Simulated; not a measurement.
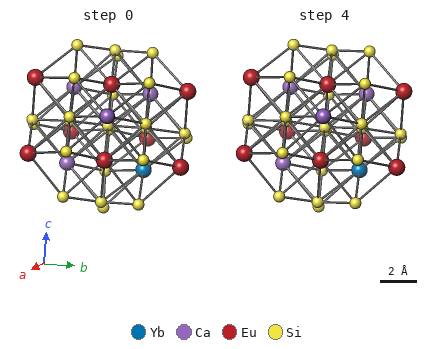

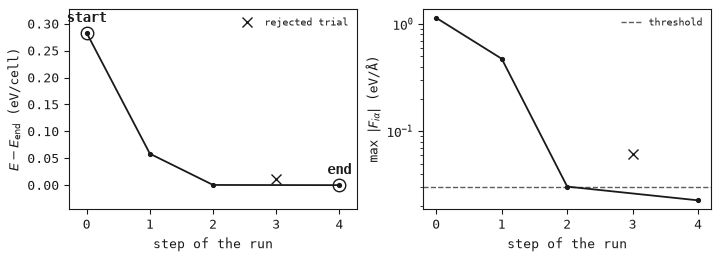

First and last geometry of a relaxation of a defect cell of composition Ca3YbEu4Si16, with the history of the run. The picture is a ball-and-stick view of the atoms within 5.8 Å of the atom that moves most (axes of the cell of the calculation), seen slightly off an axis.

Atoms near the defect were shaken at random by about 0.03 Å in each direction, so part of the fall in energy undoes that.

Computed with DFT PBE, scalar-relativistic, plane waves, PAW.

Input
```yaml
crystal:
  lattice:
    - [-2.1373284978, 2.1373284978, -6.7927060007]
    - [8.5493139913, 0.0, 0.0]
    - [0.0, -8.5493139913, 0.0]
  atoms:
    - { symbol: Yb, position: [0.4891463098, 0.1233999732, 0.3733860456], spin: 1.0 }
    - { symbol: Ca, position: [0.5, 0.625, 0.375] }
    - { symbol: Ca, position: [0.5, 0.125, 0.875] }
    - { symbol: Ca, position: [0.5, 0.625, 0.875] }
    - { symbol: Eu, position: [0.0, 0.0, 0.0], spin: 7.31 }
    - { symbol: Eu, position: [0.0, 0.5, 0.0], spin: 7.31 }
    - { symbol: Eu, position: [0.0, 0.0, 0.5], spin: 7.31 }
    - { symbol: Eu, position: [0.0, 0.5, 0.5], spin: 7.31 }
    - { symbol: Si, position: [0.667728842, 0.9142506726, 0.1684726876] }
    - { symbol: Si, position: [0.6705424871, 0.4225292352, 0.1647355838] }
    - { symbol: Si, position: [0.6655806199, 0.9122282716, 0.6726077118] }
    - { symbol: Si, position: [0.6755686856, 0.4196653961, 0.6679250273] }
    - { symbol: Si, position: [0.8250423493, 0.2016734315, 0.2008137662] }
    - { symbol: Si, position: [0.830387408, 0.707596852, 0.207596852] }
    - { symbol: Si, position: [0.8268405691, 0.2050211497, 0.7047459592] }
    - { symbol: Si, position: [0.830387408, 0.707596852, 0.707596852] }
    - { symbol: Si, position: [0.3263493009, 0.8415924698, 0.0757682496] }
    - { symbol: Si, position: [0.3200745149, 0.3305207536, 0.0858602472] }
    - { symbol: Si, position: [0.3360428446, 0.8355149541, 0.5907117799] }
    - { symbol: Si, position: [0.3280897214, 0.3407574174, 0.5801983422] }
    - { symbol: Si, position: [0.1696983183, 0.7904935971, 0.2885179275] }
    - { symbol: Si, position: [0.1746570186, 0.2978686943, 0.2859253497] }
    - { symbol: Si, position: [0.169612592, 0.792403148, 0.792403148] }
    - { symbol: Si, position: [0.169612592, 0.292403148, 0.792403148] }
basis:
  ecutwfc: 420
  xc_grid: 2
kpoints:
  mp_grid: { grid: [3, 3, 3], shift: [0.0, 0.0, 0.0] }
hamiltonian:
  xc: pbe
scf:
  occupations: { method: gaussian, width: 0.05 }
  lower_state_search: "off"
output:
  forces: true
  stress: false
  eigenvalues: true
  populations: true
  hubbard: { sites: [{ species: Eu, l: f }, { species: Yb, l: f }] }
  write_density: true
  write_potential: true
  elf: true
  volumetric_format: npy
magnetization:
  spin_polarized: true
relax:
  adjacent_minimum: "off"
  f_tol: 0.03
  max_steps: 40
checkpoint:
  read: start.run
  write: ck
  compress: false
  write_wavefunctions: false
  write_every: 100000
```

Launched with:
```bash
dft run input.yaml --threads 8 --pin off --max-ram 14336MiB --backend cpu --events-out ev --progress --plain --runs-dir out
```

Question: Read the history and describe the run.

Answer: It converged. The largest move is that of Si11, 0.11 Å along [1 2 −3]. Largest moves by element: Si 0.11 Å, Yb 0.07 Å, Eu 0.03 Å, Ca 0.02 Å. The cell doesn't change. Among the contacts that change: Si19–Si21 2.498 → 2.391 Å, Yb1–Si11 3.310 → 3.208 Å, Ca4–Si11 3.166 → 3.264 Å, Yb1–Si13 3.165 → 3.071 Å. Over 3 accepted moves (4 points after the start) the energy falls by 0.283 eV per cell of the calculation. The largest force component goes from 1.1 to 0.023 eV/Å. The line search rejected the trial step at point 3 of the run, counted from 0. The run took 6 min on 8 threads of Arm Neoverse V2, on a shared host, peak memory 3.5 GiB.

```tsv
step	E − E(0), meV/atom	largest force component, eV/Å	note
0	0.00	1.1427	
1	-9.35	0.4751	
2	-11.77	0.0306	
3	-11.27	0.0614	rejected
4	-11.78	0.0227
```

Limits of the set-up: the periodic images lie only 7.4 Å apart, so the values are limited by the cell's size; 4f states are treated without a Hubbard U.
